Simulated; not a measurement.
# Single-point calculation of AlGa3N4

System: AlGa3N4 (Pm, 8 atoms in the cell).
Method: DFT r2SCAN, scalar-relativistic, plane waves, PAW, no spin polarisation.

The structure derives from a Materials Project entry. It belongs to a series of runs on one base structure; here: strain -0.015 along x and y, -0.015 along z, atoms carried along. Figures and captions count atoms from 1; the log counts them from 0 in places.

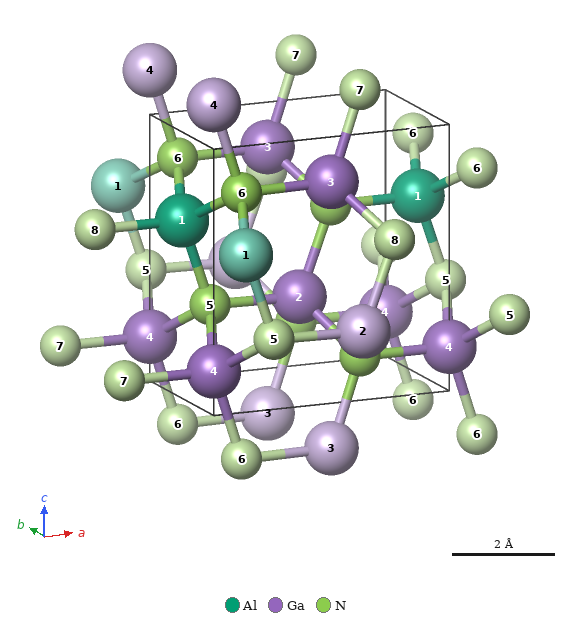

The input geometry (ball-and-stick view of the cell of the calculation, seen slightly off an axis; neighbours outside the cell are drawn fainter; atoms are numbered from 1 in the order of the input). An atom can appear more than once, as a periodic image. Near neighbours in the periodic cell (some may lie outside the picture): Al has 4 N at 1.86 to 1.87 Å; Ga has 4 N at 1.91 to 1.93 Å; N has 1 Al at 1.86 to 1.87 Å and 3 Ga at 1.91 to 1.92 Å; N has 2 Al at 1.87 Å and 2 Ga at 1.93 Å; N has 4 Ga at 1.91 to 1.92 Å.

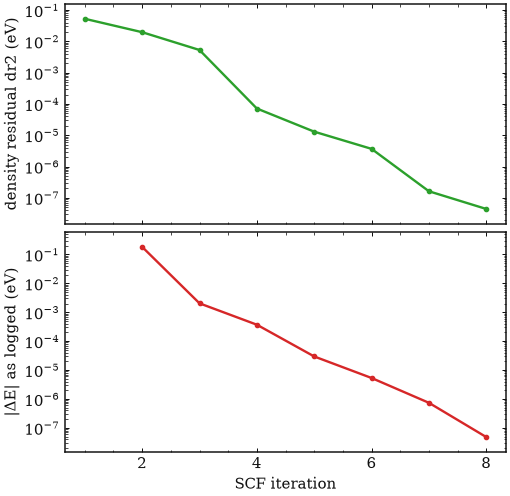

Convergence of the self-consistent field: density residual dr2 and size of the energy change against the SCF iteration. The residual falls at every step.

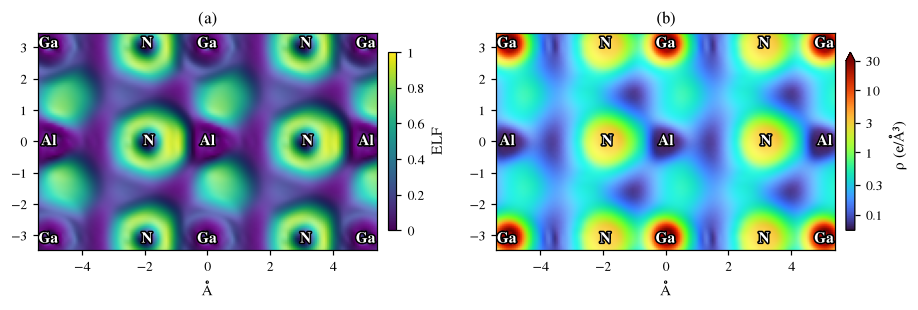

(a) electron localisation function; (b) valence charge density (pseudo) on the (011) plane of the conventional cell. The section cuts through Al, Ga and N sites. Al–N (1.87 Å): ρ at the midpoint is about 0.73 e/Å³; the ELF peaks at about 0.90 between the atoms, which marks a polar covalent bond. Ga–N (1.92 Å): ρ is about 0.8 e/Å³ halfway; the ELF is about 0.50 at the midpoint. Away from the nuclei the density in this plane falls to 0.07 e/Å³ at its lowest. The plotted fields are those of the smooth pseudo-waves, so they aren't physical inside the PAW spheres.

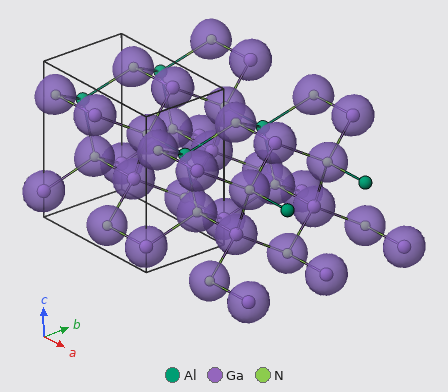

Isosurface of the valence pseudo-density at 1.5 e/Å³ (purple), seen at an oblique angle. Sticks mark near contacts. The outline is the cell set on symmetry axes. At this value the density breaks into separate islands; it holds about 60 % of the electrons treated as valence (semicore included). It is pinched off along the Al–N (1.86 Å) and Ga–N (1.91 Å) contacts. On the grid the lowest density along these lines, outside the cores, is 0.6 e/Å³ (Al–N, 1.86 Å) and 0.78 e/Å³ (Ga–N, 1.91 Å).

These pictures come from the run below.

## The input
```yaml
crystal:
  lattice:
    - [5.0618363989, 0.0, 1.69307e-05]
    - [0.0, 3.1159630917, 0.0]
    - [-0.0036389629, 0.0, 5.3948396592]
  atoms:
    - { symbol: Al, position: [0.0005828853, 0.5, 0.6672982354] }
    - { symbol: Ga, position: [0.4991712869, 0.5, 0.3350606988] }
    - { symbol: Ga, position: [0.4992511917, 0.0, 0.8314570704] }
    - { symbol: Ga, position: [0.9998609984, 0.0, 0.1661913851] }
    - { symbol: "N", position: [0.119413044, 0.5, 0.3406010344] }
    - { symbol: "N", position: [0.1173310426, 0.0, 0.8259310373] }
    - { symbol: "N", position: [0.6202395499, 0.0, 0.1661937141] }
    - { symbol: "N", position: [0.6317500112, 0.5, 0.6672678245] }
basis:
  ecutwfc: 500
kpoints:
  mp_grid: { grid: [6, 8, 4] }
hamiltonian:
  xc: r2scan
scf:
  occupations: { method: gaussian, width: 0.05 }
output:
  forces: true
  stress: true
  eigenvalues: true
  write_density: true
  write_potential: true
  elf: true
  volumetric_format: npy
```

Launch command:
```bash
dft run input.yaml --threads 2 --pin off --max-ram 5120MiB --backend cpu --events-out ev --progress --plain --runs-dir out
```

## Output
```
Engine: dft, x86_64-unknown-linux-gnu
Pseudopotentials: kind: paw
Pseudopotential: Al, paw, valence charge 3, recommended cutoff 500 eV (meta_gga), Al.paw
Pseudopotential: Ga, paw, valence charge 13, recommended cutoff 500 eV (meta_gga), Ga.paw
Pseudopotential: N, paw, valence charge 5, recommended cutoff 500 eV (meta_gga), N.paw
Functional definition: r2SCAN
  parameter k0 = 0.174
  parameter k1 = 0.065
  parameter a1 = 4.9479
  exchange = r2scan_x(k0 = k0, k1 = k1, a1 = a1)
  correlation = r2scan_c
Crystal: 8 atoms, lattice volume = 85.090 Å³
Basis set: ecut = 500 eV, 2175 PW (Γ), exchange–correlation on 160×96×160 points (64 copies of the dense FFT grid, shifted against one another)
Bands: 39, of which v1, the nominal top of the filled ones, is band 31 counted from 1 (30 counted from 0)
Symmetry: 2 space group operations
Space group: Pm (ITA 6), of the structure as read, at distance tolerance 4.4e-5 Å
k-points: 70 of 192 (time reversal used)
Non-local potential: Al, projectors of the file, l = 0: 2, l = 1: 2, l = 2: 1
Non-local potential: Ga, projectors of the file, l = 0: 2, l = 1: 2, l = 2: 3, l = 3: 1
Non-local potential: N, projectors of the file, l = 0: 2, l = 1: 2, l = 2: 1
PAW form: soft (Blöchl's): semilocal exchange-correlation on the pseudo side does not see the compensation charge
PAW frozen core: Al, regenerated for the run's functional (the file was generated under x = pbe(κ = 0.804, μ = 0.2195149727645171), c = pbe(β = 0.06672455060314922))
PAW frozen core: Ga, regenerated for the run's functional (the file was generated under x = pbe(κ = 0.804, μ = 0.2195149727645171), c = pbe(β = 0.06672455060314922))
PAW frozen core: N, regenerated for the run's functional (the file was generated under x = pbe(κ = 0.804, μ = 0.2195149727645171), c = pbe(β = 0.06672455060314922))
PAW one-centre angular grid: Al, 302 points (default); XC on 160 Gauss nodes
PAW one-centre angular grid: Ga, 590 points (default); XC on 160 Gauss nodes
PAW one-centre angular grid: N, 302 points (default); XC on 160 Gauss nodes
Initial density: superposition of atomic densities (neutral atoms: chi_scale 0, normalization atom), corrected by the library's trained network
Initial wavefunctions: pseudopotential atomic-orbital guess
Functional: x = r2scan, c = r2scan; τ floored in thin density (d = 2e-4 eV/Å³)
SCF iter   1: F=—  HF=-13457.319253 eV  |F-HF|=—  |Δ(HF+E_count)|=         —  Δρ=1.14e-2  dr2=5.26e-2  dr2_τ=5.06e-1  ethr=1.77e-3  ⟨swp⟩=6.4  Hψ=11170  notcnv=0  defer=8
preconditioner: auto → Resta (q_TF=auto, 2.588 Å⁻¹)  ε∞=4.2  [insulator: Δε(μ)=3.179 eV  Ē_g=17.638 eV  σ=0.050 eV  W_gap=1.00  n_scr=22 (ndim 8)  ℏωp=31.7 eV  f_vac=0.000  D(μ)=0.00/eV (n_scr^D=0)  ε∞_Penn≈4.2]
SCF iter   2: F=—  HF=-13457.501539 eV  |F-HF|=—  |Δ(HF+E_count)|=   1.82e-1  Δρ=5.74e-3  dr2=1.96e-2  dr2_τ=5.33e-4  ethr=8.48e-5  ⟨swp⟩=2.1  Hψ=5812  notcnv=0  defer=219
SCF iter   3: F=—  HF=-13457.499508 eV  |F-HF|=—  |Δ(HF+E_count)|=   2.03e-3  Δρ=3.54e-3  dr2=5.29e-3  dr2_τ=2.08e-4  ethr=3.16e-5  ⟨swp⟩=2.8  Hψ=4759  notcnv=0  defer=219
SCF iter   4: F=—  HF=-13457.499138 eV  |F-HF|=—  |Δ(HF+E_count)|=   3.70e-4  Δρ=3.21e-4  dr2=7.14e-5  dr2_τ=2.46e-5  ethr=8.54e-6  ⟨swp⟩=2.4  Hψ=4645  notcnv=0  defer=219
SCF iter   5: F=—  HF=-13457.499168 eV  |F-HF|=—  |Δ(HF+E_count)|=   2.95e-5  Δρ=1.53e-4  dr2=1.30e-5  dr2_τ=1.53e-6  ethr=1.15e-7  ⟨swp⟩=2.0  Hψ=4612  notcnv=0  defer=219
SCF iter   6: F=—  HF=-13457.499173 eV  |F-HF|=—  |Δ(HF+E_count)|=   5.31e-6  Δρ=6.16e-5  dr2=3.67e-6  dr2_τ=5.53e-7  ethr=2.10e-8  ⟨swp⟩=2.0  Hψ=4677  notcnv=0  defer=219
SCF iter   7: F=—  HF=-13457.499172 eV  |F-HF|=—  |Δ(HF+E_count)|=   7.36e-7  Δρ=1.38e-5  dr2=1.62e-7  dr2_τ=1.39e-8  ethr=5.92e-9  ⟨swp⟩=2.0  Hψ=3753  notcnv=0  defer=219
SCF iter   8: F=-13457.499172 eV  HF=-13457.499172 eV  |F-HF|=3.06e-8  |Δ(HF+E_count)|=   4.81e-8  Δρ=7.01e-6  dr2=4.41e-8  dr2_τ=2.17e-9  ethr=1.61e-10  ⟨swp⟩=13.7  Hψ=18943  notcnv=0
SCF 1 converged in 8 iterations: F = -13457.499172 eV  dr2 = 4.41e-8
  greatest PAW one-centre occupation: 0.995 electrons in one spin orbital (limit 2), on the Ga atom at site 3 (counted from 0), in its partial waves of l = 2
SCF converged after 8 iterations
Free energy (F): -13457.499172 eV
Harris-Foulkes:  -13457.499172 eV  (|F-HF|=3.06e-8)
Internal energy: -13457.499172 eV  (E = F + TS)
E sigma→0 (E₀):  -13457.499172 eV
Fermi energy:    11.171072 eV
--- Per-component energies (eV) ---
  E_band       = -9.115712
  E_kinetic    = 910.235404
  E_local      = -6511.706473  (includes V_loc(G=0)·N_el)
  E_nonlocal   = 1484.733813
  E_hartree    = 3005.815861
  E_xc         = -467.118860
  E_vxc        = -554.082694  (∫ρ·V_xc dr)
  E_paw        = -7014.508411  (= ΣΔE_a)
  E_vpaw       = -1379.974723  (= ΣTr[D̂ρ^β])
  E_aug_tail   = -0.000057  (compensation charges beyond the density's cutoff)
  E_vtau       = 30.042470  (kinetic-family band-sum trace: ∫τ·v_τ [+ j·A + Jᵃ·Aᵃ] dr)
  E_ewald      = -4862.812874
  E_core_change = -2.137576  (= ΣΔE_core)
  E_smearing   = -0.000000  (= −TS)
  E_closure    = -0.000000  (closes the sum)
  Σ components = -13457.499172   (vs F -13457.499172, Δ=0.00e0)
--- Forces (eV/Å), atoms counted from 1 ---
  atom   1  Al     0.01390833     0.00000000     0.01548969
  atom   2  Ga    -0.01595852     0.00000000     0.01400308
  atom   3  Ga    -0.03121140     0.00000000    -0.01547492
  atom   4  Ga     0.01073700     0.00000000    -0.01920961
  atom   5  N     -0.00375683    -0.00000000     0.00431762
  atom   6  N     -0.00386299    -0.00000000    -0.00081494
  atom   7  N      0.00361702    -0.00000000    -0.00572221
  atom   8  N      0.02631782     0.00000000     0.00738791
  max |Σ_I F_I| component: 2.10e-4 eV/Å
--- Stress (GPa, compression-positive) ---
        9.899524       0.000000       0.001230
        0.000000      10.075681       0.000000
        0.001158       0.000000      10.044023
  P = ⅓ Tr σ = 10.0064 GPa (100.064 kbar)
--- Band table (eV; the first three rows and the last of 70) ---
  k-point 0: bands = ["-7.4482", "-6.3274", "-6.1249", "-5.7833", "-4.1767", "-4.1749", "-4.1595", "-4.1006", "-4.0432", "-3.9898", "-3.9839", "-3.9252", "-3.8631", "-3.8062", "-3.8028", "-3.7413", "-3.0407", "-2.9498", "-2.3930", "2.2974", "3.0129", "4.3361", "5.2791", "6.7320", "7.2629", "8.3196", "8.4340", "8.6528", "9.4625", "9.5251", "9.5619", "12.7802", "15.1672", "15.5961", "16.0668", "16.9742", "19.8043", "20.3690", "20.6608"]
  k-point 1: bands = ["-7.2772", "-6.4384", "-6.1257", "-5.8126", "-4.1725", "-4.1577", "-4.1238", "-4.0881", "-4.0404", "-3.9954", "-3.9895", "-3.9272", "-3.8725", "-3.8320", "-3.8146", "-3.7501", "-3.4956", "-2.8297", "-2.3153", "2.5499", "3.5351", "4.4509", "5.1932", "6.9368", "7.4316", "7.9379", "8.1067", "8.4689", "8.6954", "9.3360", "9.4333", "13.7291", "15.6233", "16.0196", "16.4448", "17.1194", "19.2538", "19.8260", "20.1778"]
  k-point 2: bands = ["-6.9130", "-6.7754", "-6.0972", "-5.8442", "-4.1656", "-4.1426", "-4.0551", "-4.0534", "-4.0163", "-4.0133", "-3.9874", "-3.9449", "-3.8866", "-3.8604", "-3.8387", "-3.8285", "-3.7553", "-2.7064", "-2.3980", "3.1187", "3.3871", "5.2454", "5.5831", "6.4880", "6.9641", "7.3713", "7.6098", "8.7120", "8.8879", "8.9532", "9.2110", "15.0159", "15.1886", "16.6852", "17.0209", "17.8787", "18.2271", "19.0095", "19.7826"]
  k-point 69: bands = ["-6.2664", "-6.0740", "-5.9859", "-5.5888", "-4.1462", "-4.1098", "-4.0194", "-4.0171", "-3.9802", "-3.9678", "-3.9180", "-3.8730", "-3.8533", "-3.7662", "-3.7539", "-3.2082", "-2.7301", "-2.6485", "-2.5091", "2.5531", "2.6948", "2.7489", "3.4632", "7.3119", "7.4291", "7.5695", "7.5902", "7.6616", "7.7123", "7.7988", "7.8148", "14.6974", "14.7508", "14.8227", "15.2115", "17.7646", "18.4983", "18.6552", "19.5974"]
```

## Results in brief

```csv
quantity,value
outcome,converged
space group (tolerance 0.01 Å),Pm (6)
electrons treated,62
free energy,−13457.4992 eV
Fermi energy,11.171 eV
gap on the k-point mesh,3.22 eV
pressure,10.01 GPa
largest force (length of the vector),0.035 eV/Å
hardware,"2 threads of AMD EPYC (Zen 5), 32 GiB of memory available, shared host"
wall time,7.9 s (CPU time 16 s)
peak memory,0.67 GiB
```

The cell is under a pressure of 10.0 GPa at this level, so it is not at its volume of zero pressure.
